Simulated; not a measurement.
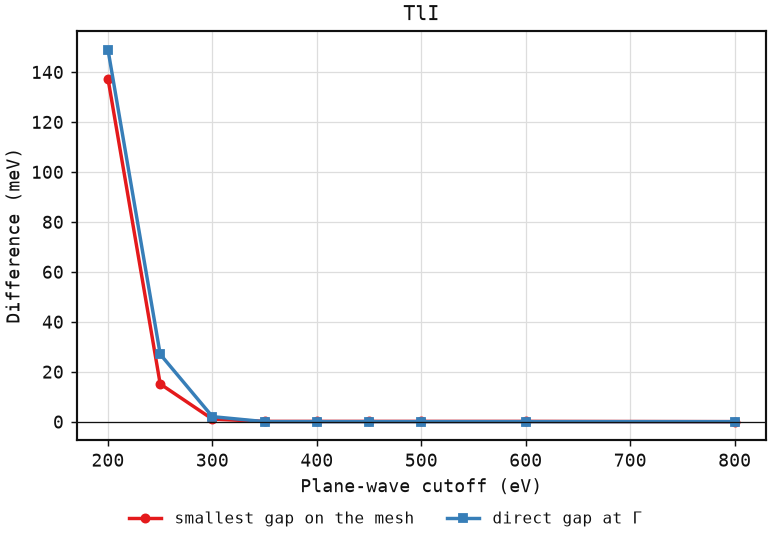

Gaps of CsCl-type TlI, space group Pm-3m (No. 221), 2 atoms in the cell (cubic a = 4.198 Å) as the plane-wave cutoff is raised, all else fixed. The plot shows differences from the last run. Method: PBEsol, built-in PAW, spin-orbit coupling, no magnetisation, 5×5×5 k mesh, Fermi-Dirac smearing of 0.05 eV.

Question: How well are these gaps converged with the plane-wave cutoff?

Answer: The smallest gap on the mesh starts +137 meV from the last run and stays within 10 meV of it from 300 eV on. The direct gap at Γ starts +149 meV from the last run and stays within 10 meV of it from 300 eV on.

```csv
plane-wave cutoff,smallest gap on the mesh (eV),direct gap at Γ (eV)
200 eV,1.614,5.740
250 eV,1.492,5.618
300 eV,1.478,5.593
350 eV,1.477,5.591
400 eV,1.477,5.591
450 eV,1.477,5.591
500 eV,1.477,5.591
600 eV,1.477,5.591
800 eV,1.477,5.591
```

The PAW data sets were made with another functional. LDA, GGA and most meta-GGA functionals understate gaps.

Time and hardware: 9 timed runs behind this took 3 to 10 s of wall time each (median 5.3 s), on 2 threads of Intel Xeon at 2.5 GHz (Skylake/Cascade Lake). The hosts were shared, so the times are rough. The program was a development build.
